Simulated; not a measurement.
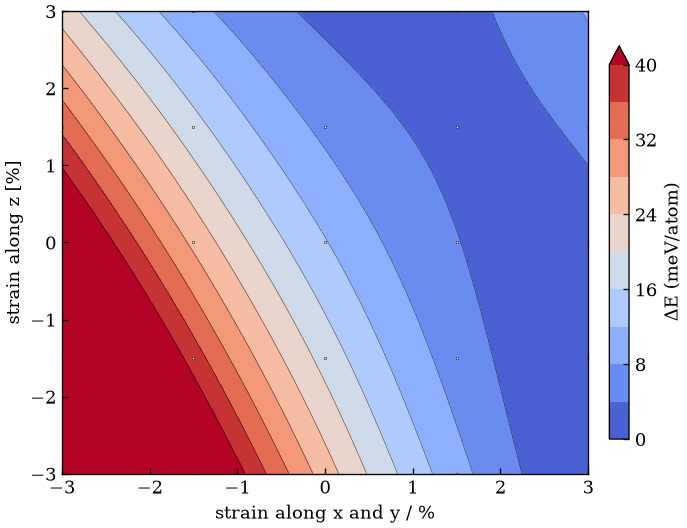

Energy landscape of Al (Im-3m, No. 229; 1 atom in the cell). The cell is strained homogeneously, by one strain along x and y and another along z, with fractional coordinates fixed (x, y and z along the cube axes). Coordinates scanned: (1) strain along x and y; (2) strain along z. The scan uses a 5 × 5 grid. Points are written as (first, second). All energies are given in meV/atom relative to the lowest grid point. The reference cell is the one listed in the database, not relaxed at this level. These are results of an electronic-structure code, DFT PBE, scalar-relativistic, plane waves, PAW, not measurements. Settings: cutoff 420 eV, k-mesh 20×20×20, gaussian smearing 0.15 eV, no spin polarisation.

The picture shows filled contours, dots at the grid points, one colour for all values above the top of the scale. Between grid points the surface is interpolated. 

**Describe this landscape.**

The lowest grid point is at (3.0 %, −3.0 %). It lies at the edge of the scanned range, so the true minimum may lie outside. The energy also falls towards the edge at (1.5 %, 3.0 %) (3.1 meV/atom above the lowest), where a further well may lie outside the range. The highest grid point, (−3.0 %, −3.0 %), lies 83.6 meV/atom above the lowest.

Grid values (meV/atom):

```csv
"strain along z ↓, strain along x and y →",−3.0,−1.5,0.0,1.5,3.0
3.0,22.2,9.3,3.2,3.1,8.4
1.5,35.1,17.5,7.1,3.1,4.9
0.0,49.4,27.1,12.3,4.2,2.4
−1.5,65.6,38.2,18.6,6.3,0.6
−3.0,83.6,50.6,26.1,9.5,0.0
```
